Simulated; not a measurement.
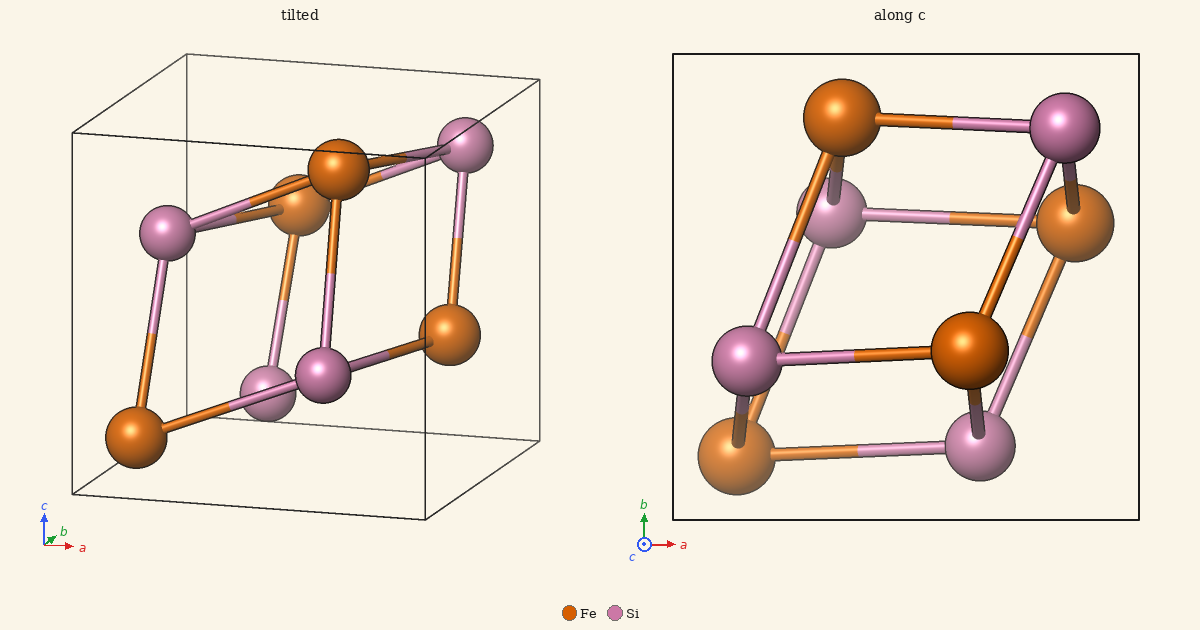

Shown here is a ball-and-stick view of the crystal, taken slightly off an axis and along the c axis. The wireframe shows the conventional unit cell. Cell: a = 4.40 Å, b = 4.40 Å, c = 4.40 Å, α = 90.00°, β = 90.00°, γ = 90.00°.

Starting structure: a measured structure from the Crystallography Open Database. Earlier steps of the study may have refined or changed the cell and positions. The program was used for an electronic-structure calculation on it.

Question: Characterise what is shown.

Answer: The solid is FeSi. Space group: P2_13 (No. 198). Lattice: primitive cubic. The cell has 8 atoms, namely 4 Fe, 4 Si. Fe is linked to seven Si at about 2.3 to 2.5 Å. Each Si atom is coordinated by seven Fe at about 2.3 to 2.5 Å. Some metal-metal contacts may not be counted. The bonds build a three-dimensional framework.

The numbers come from DFT PBEsol, scalar-relativistic, plane waves, PAW, using plane waves up to 420 eV, Brillouin-zone sampling on an 8×8×8 mesh, Gaussian smearing of 0.01 eV, no spin polarisation (a spin-restricted run, not always the ground state).

Question: Is the electronic structure metallic or gapped?

Answer: A semiconductor at this level, with a gap of 0.15 eV, indirect.

Question: Give the Bader charge of each element.

Answer: Fe -0.40 e; Si +0.40 e.

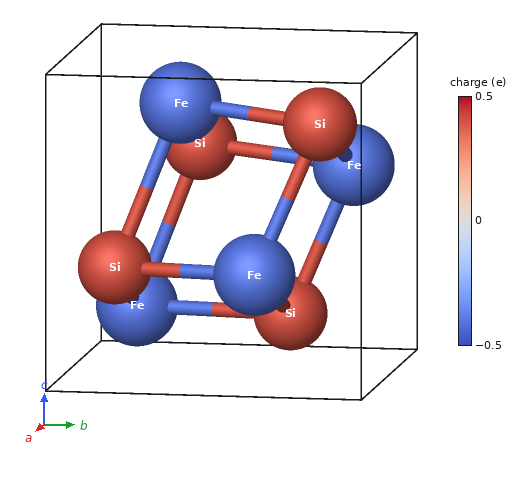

The atoms coloured by those charges. The run's cell of 8 atoms is drawn.

Question: Is the structure in equilibrium?

Answer: Yes. All forces vanish to within 0.01 eV/Å. The pressure is 0.0 GPa, close to zero.

A run of the PBEsol single point behind this (8 atoms in its input) took 2 min of wall time on 2 threads of Intel Xeon Platinum 8488C (Sapphire Rapids), with a peak memory of 0.67 GiB. Command: `dft run input.yaml --threads 2 --pin off --max-ram 5120MiB --backend cpu --events-out ev --progress --plain --runs-dir out`. The host was shared with other jobs. The program was a development build.
